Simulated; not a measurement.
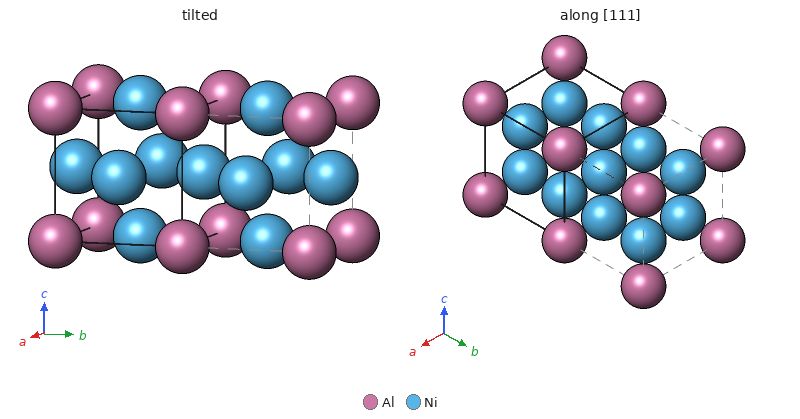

A spheres-only rendering, viewed slightly off an axis and along [111]. Solid lines give the conventional unit cell, repeated here 1×2×1 times. Cell: a = 3.494 Å, b = 3.494 Å, c = 3.494 Å, α = 90.00°, β = 90.00°, γ = 90.00°.

The formula is AlNi₃. The lattice is primitive cubic and the space group Pm-3m (No. 221). Type of structure: Cu₃Au (L1₂) type. Counting shared atoms by their share gives 1 Al, 3 Ni, or 4 atoms. Each Al atom is coordinated by twelve Ni in a cuboctahedral arrangement at about 2.5 Å. Ni is linked to eight Ni and four Al in a cuboctahedral arrangement (about 2.5 Å to Ni, 2.5 Å to Al).

The model was built from a structure listed in the Materials Project. The cell was then strained or its atoms displaced on purpose. It went into a calculation with the program.

At this level of theory the cell isn't at rest (compressed, at 13 GPa), so its distances can differ from those at equilibrium, the more so the softer the solid.

Time and hardware: a run of the PBE single point behind this (4 atoms in its input) took 24 s (wall time) on one thread of Arm Neoverse V1. The host was shared with other jobs. The program was a development build.
